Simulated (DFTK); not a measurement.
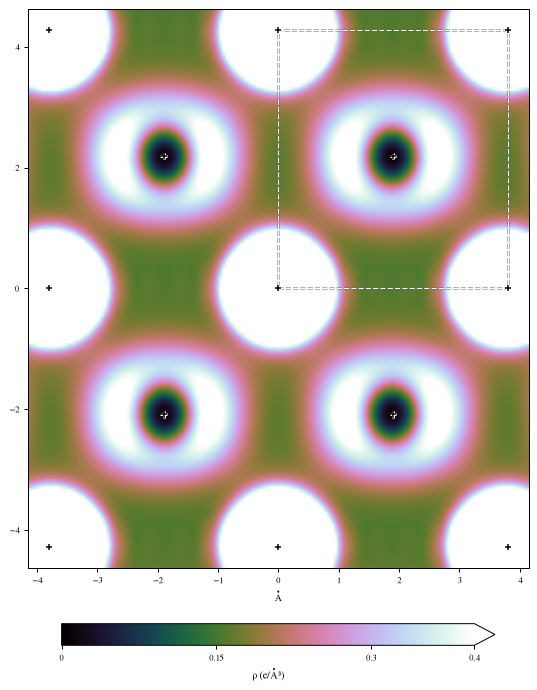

The valence electron density on a plane through atoms (crosses mark nuclei in the plane).

All numbers below come from Kohn-Sham DFT of a periodic cell, PBE, dojo.nc.sr.PBE.v0_4_1.standard.upf (DFTK 0.8.2).

Candidates:
A. TiSi, a = 3.80 Å, b = 3.61 Å, c = 4.28 Å, α = 90.00°, β = 90.00°, γ = 90.00°. Space group Amm2; a cell that goes back to a database of computed crystals (as listed there, or changed since), not necessarily the ambient phase.
B. SiC, a = 3.08 Å, b = 3.08 Å, c = 4.45 Å, α = 90.00°, β = 90.00°, γ = 90.00°. Space group I-4m2; changed on purpose from its base cell (strain = 0.02).
C. NbW, a = 3.23 Å, b = 4.55 Å, c = 4.60 Å, α = 90.00°, β = 90.00°, γ = 90.00°. Space group Cmmm; a cell that goes back to a database of computed crystals (as listed there, or changed since), not necessarily the ambient phase.

Which system is this?

Answer. Candidate A: TiSi on the (010) plane of the conventional cell, which holds Ti and Si. Ti–Si (2.82 Å): ρ at the midpoint is about 0.23 e/Å³. Ti–Si (2.90 Å): ρ is about 0.21 e/Å³ halfway.

Wall times with 2 atoms in the input: PBE band structure, 68 s; PBE single point (2 runs), 9.1 to 9.5 min each. They ran on one thread of various AMD EPYC and Intel Xeon processors. Launch command: `julia --threads=1 run.jl`. This isn't a like-for-like benchmark. The hosts were shared with other jobs.
